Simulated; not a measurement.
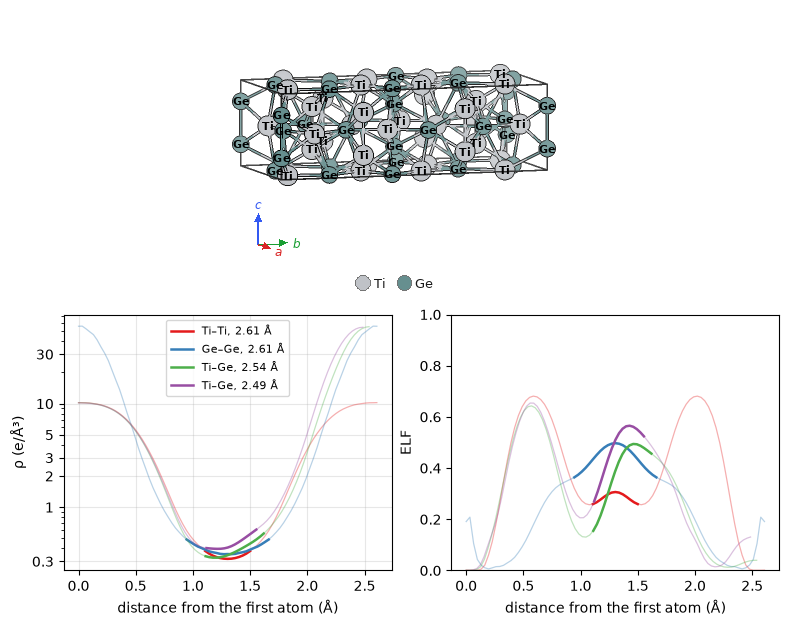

Figure 1: Ti6Ge5. Valence pseudo-density and ELF along straight lines between neighbouring atoms. Thin, pale parts lie inside the atomic spheres. The structure is drawn too.

Space group Ibam; a cell that goes back to a database of computed crystals (as listed there, or changed since), not necessarily the ambient phase; computed without spin polarisation.

Theory: DFT r2SCAN, scalar-relativistic, plane waves, PAW.

The density is the valence pseudo-density of a PAW calculation; it isn't the true density close to the nuclei.

What can be read from the curves?

Ti–Ti (2.61 Å): the density is about 0.32 e/Å³ at the midpoint; the ELF is about 0.30 at the midpoint.
Ge–Ge (2.61 Å): ρ at the midpoint is about 0.35 e/Å³; the ELF is about 0.50 at the midpoint.
Ti–Ge (2.54 Å): ρ is about 0.33 e/Å³ halfway; the ELF is about 0.35 at the midpoint.
Ti–Ge (2.49 Å): ρ is about 0.4 e/Å³ halfway; the ELF is about 0.45 at the midpoint.

Time and hardware: the r2SCAN cell relaxation behind this (22 atoms in its input) needed 21 min of wall time on 4 threads of virtual AMD Turin (Zen 5), with a peak memory of 7 GiB. The host was shared, so the time is rough. The program was a development build.
